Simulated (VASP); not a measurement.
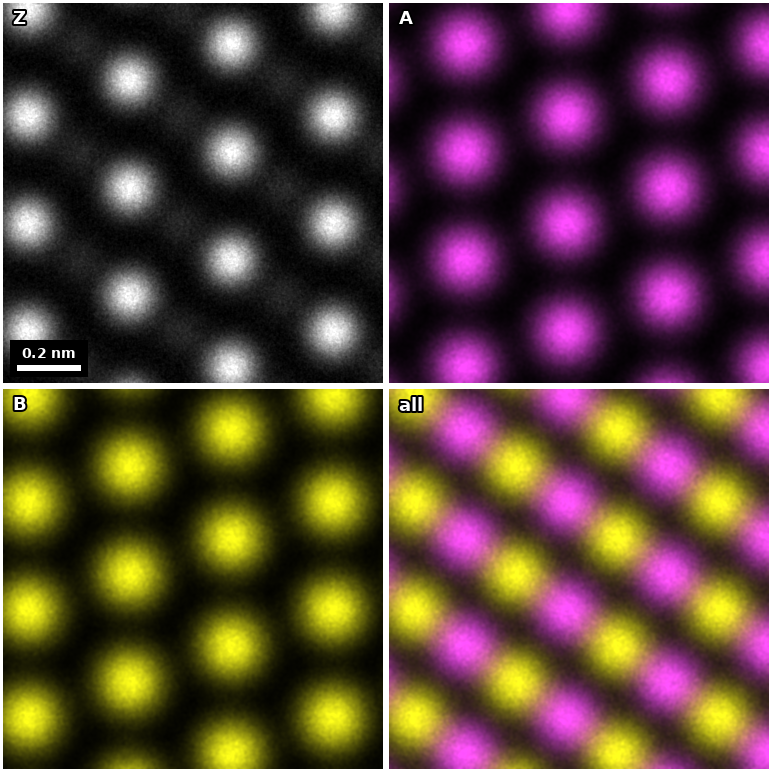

SnP (Fm-3m, No. 225) along [110]. Panel Z: The image is simulated as a sum over atoms of Z^1.6, blurred by a 1.27 Å probe (no channelling). The probe carries 25 % of its weight in a tail 2.5 times as wide. Shot noise was added. The other panels are simulated element maps (the number of atoms of one element along the beam, blurred by 1.7 Å, with counting noise; each on its own scale, no channelling); the last overlays them. Structure: a cell listed in the Materials Project, as set up for an electronic-structure calculation.

```cif
data_structure
_symmetry_space_group_name_H-M 'Fm-3m'
_symmetry_Int_Tables_number 225
_cell_length_a 5.5587
_cell_length_b 5.5587
_cell_length_c 5.5587
_cell_angle_alpha 90.000
_cell_angle_beta 90.000
_cell_angle_gamma 90.000
_cell_volume 171.76
loop_
_atom_site_label
_atom_site_type_symbol
_atom_site_symmetry_multiplicity
_atom_site_Wyckoff_symbol
_atom_site_fract_x
_atom_site_fract_y
_atom_site_fract_z
_atom_site_occupancy
Sn1 Sn 4 b 0.50000 0.00000 0.00000 1
P1 P 4 a 0.00000 0.00000 0.00000 1
```

> Which element does each lettered map show?

A: P, B: Sn. The projected cell (3.40 × 3.40 Å, 109°) holds 2 columns: 1 of Sn and 1 of P. No column is shared by two of the mapped elements.

The PBE single point behind this (2 atoms in its input) needed 13 s of wall time on one MPI rank of Intel Xeon 6975P-C (Granite Rapids). Launch command: `mpirun -np 1 vasp_std > vasp.out`. The host was shared with other jobs, which can slow a run.
